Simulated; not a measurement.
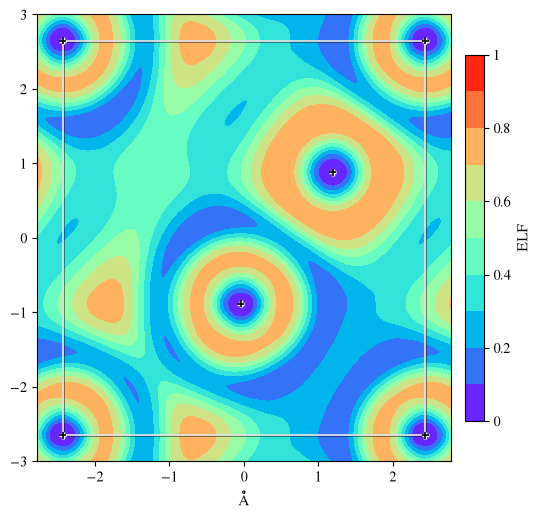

The ELF on a plane through atoms (crosses mark nuclei in the plane).

Method: DFT PBEsol, scalar-relativistic, plane waves, PAW.

Candidates:
A. Si2Ni, a = 5.39 Å, b = 5.39 Å, c = 5.39 Å, α = 90.00°, β = 90.00°, γ = 90.00°. Space group Fm-3m; computed without spin polarisation.
B. SrIr2, a = 7.64 Å, b = 7.64 Å, c = 7.64 Å, α = 90.00°, β = 90.00°, γ = 90.00°. Space group Fd-3m; computed without spin polarisation.
C. Ta2C, a = 3.06 Å, b = 3.06 Å, c = 4.87 Å, α = 90.00°, β = 90.00°, γ = 120.00°. Space group P-3m1; computed pressure about 10 GPa in this cell.

Q: Which candidate gave the map?

A: Candidate C: Ta2C on the (110) plane of the conventional cell, which holds Ta and C. Ta–C (2.16 Å): the ELF peaks at about 0.75 in the valence shell of C, 0.7 Å from its nucleus, and is about 0.25 at the midpoint. Ta–Ta (2.97 Å): the ELF is about 0.35 at the midpoint.

Wall times: PBEsol single point (6 atoms), 58 s on 2 threads; PBEsol cell relaxation (2 runs, 3 atoms), 20 s to 2.7 min each on one thread. They ran on AMD EPYC 7R43 (Zen 3) or Arm Neoverse V1. Each time covers all that its run computed. The hosts were shared with other jobs. The program was a development build.
